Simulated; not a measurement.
GaAs, space group F-43m (No. 216), a = 5.745 Å, b = 5.745 Å, c = 5.745 Å, α = 90.00°, β = 90.00°, γ = 90.00°

```json
{"site": "Ga", "Wyckoff": "4a", "x": "0.0000", "y": "0.0000", "z": "0.0000"}
{"site": "As", "Wyckoff": "4d", "x": "0.2500", "y": "0.2500", "z": "0.7500"}
```

Source: the end point of a relaxation with DFT PBE, scalar-relativistic, plane waves, PAW.

Question: Describe the coordination of Ga.

Answer: GaAs4: an essentially ideal tetrahedron (coordination number 4, S = 0.00; next best see-saw, S = 9.8). Bonds: 4 × Ga–As 2.49 Å. The next neighbour, not counted, lies at 4.06 Å.

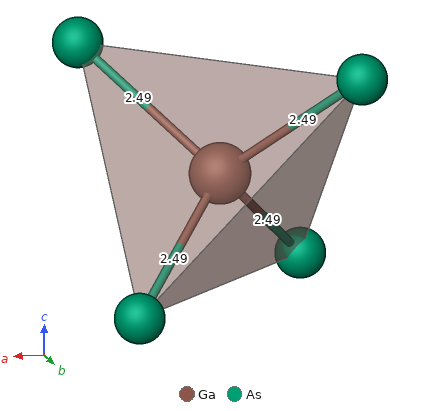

The polyhedron about Ga. Continuous shape measures are computed against ideal polyhedra (0 is ideal; above about 3 the distortion is strong).

Timing: a run of the PBE cell relaxation behind this (2 atoms in its input) took 33 s of wall time on one thread of Arm Neoverse V2. The host was shared, so the time is rough. The program was a development build.
